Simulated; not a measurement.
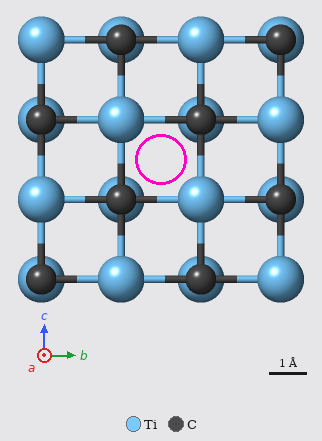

Perfect TiC. The picture is a ball-and-stick view of the atoms within 4.9 Å of one point, in a slice 3.4 Å thick across the line of sight, seen along the a axis.

Computed with an electronic-structure code, DFT PBE, scalar-relativistic, plane waves, PAW. Set-up: plane-wave cutoff 420 eV; k-point mesh 1 × 1 × 1; occupations gaussian; smearing width 0.1 eV; no spin polarisation. The cell is small and the k-mesh coarse, so the numbers are rough. The axes drawn are those of the host's conventional cell.

An extra titanium atom is put between the host's atoms (an interstitial) at the ringed place, in charge state 0. The supercell has 16 sites, and the atoms are relaxed at the host's cell.

Question: Predict the relaxed surroundings of the defect.

Answer: The Ti atom starts at a place that has, in the undisturbed host, about 4 C at 1.88 Å, 4 Ti at 1.88 Å around it and ends with 4 C at 1.92 Å, 4 Ti at 2.21 Å. Of the host's atoms, a titanium atom moves furthest from its site, by 0.33 Å. Relaxing the atoms from the host's sites lowers the energy by 9.85 eV. At a tolerance of 0.02 Å the relaxed supercell has space group F-43m.

The relaxed defect, seen from the same direction:

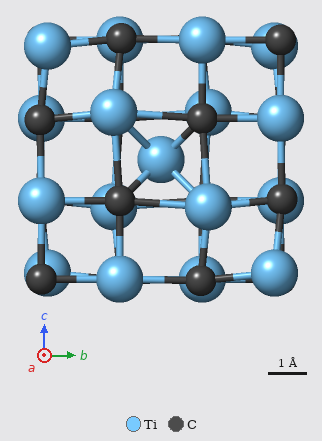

Wall-clock times, where recorded: PBE single point (16 atoms), 1.1 s; PBE relaxation (17 atoms), 8.3 s. They ran on 4 threads of virtual AMD Turin (Zen 5). Launch command: `dft run input.yaml --threads 4 --pin off --max-ram 10240MiB --backend cpu --events-out ev --progress --plain --runs-dir out`. Each time covers all that its run computed. The machines were shared, and the program was a development build.
